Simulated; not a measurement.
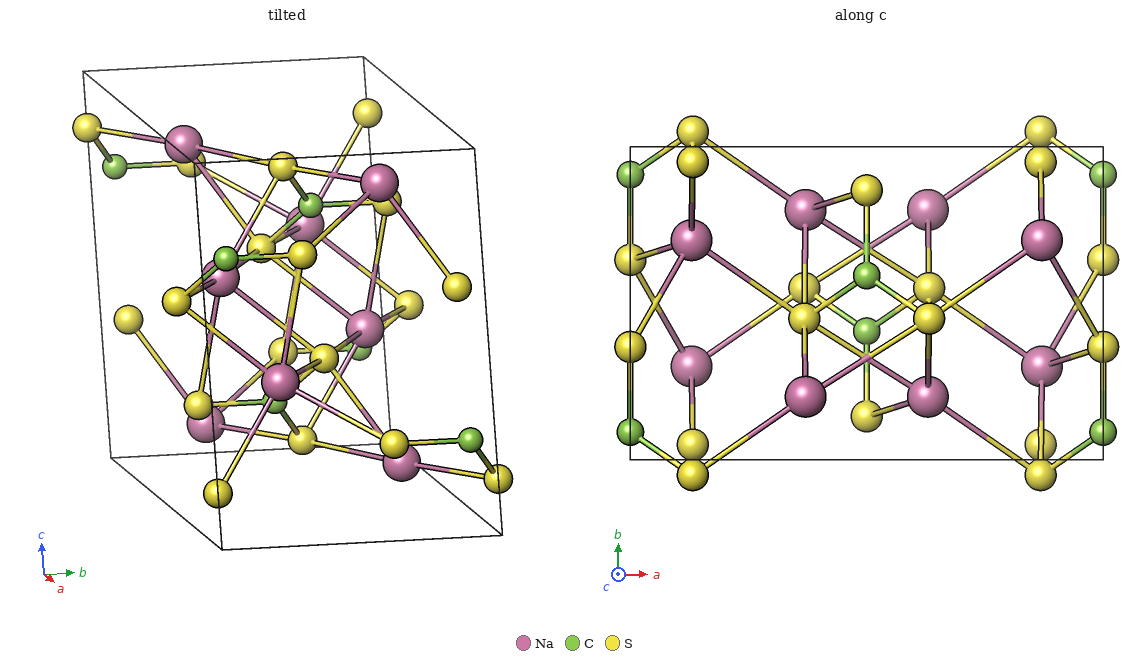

Ball-and-stick drawing of the structure, looking slightly off an axis and along the c axis. Atoms at the boundary of the conventional unit cell (the box) are drawn once for each face, edge or corner they touch.

Na₂CS₃, space group C2/c (No. 15), a = 10.002 Å, b = 6.329 Å, c = 8.517 Å, α = 90.00°, β = 107.16°, γ = 90.00°. Provenance: a structure listed in the Materials Project. Earlier steps of the study may have refined or changed the cell and positions. It went into a calculation with the program.

This one geometry was computed with an electronic-structure code (DFT, plane waves, PAW) at four levels of theory: PBE, r2SCAN, PBE0 and HSE06. It was relaxed beforehand with r2SCAN.

**How does the band gap change with the level of theory?**

PBE: a gap of 1.19 eV, indirect; r2SCAN: a gap of 1.46 eV, indirect; HSE06: a gap of 2.20 eV, indirect; PBE0: a gap of 2.93 eV, indirect.

**Collect the results in a table.**

| level | cutoff (eV) | k-mesh of the run's cell | gap (eV) | pressure (GPa) |
| --- | --- | --- | --- | --- |
| PBE | 420 | 6×6×4 | 1.19 | 1.2 |
| r2SCAN | 500 | 6×6×4 | 1.46 | 0.0 |
| PBE0 | 420 | 4×4×2 | 2.93 | -0.1 |
| HSE06 | 420 | 4×4×2 | 2.20 | 0.0 |

Gaps are taken on the k-mesh, the band path or extra points of each run.

Wall-clock times with 12 atoms in the input: PBE band structure, 15 s; r2SCAN single point, 21 s; HSE06 single point, 3.1 min; PBE0 single point, 3.1 min. They ran on 8 threads of Arm Neoverse N1. Each time covers all that its run computed. The hosts were shared, so the times are rough. The program was a development build.
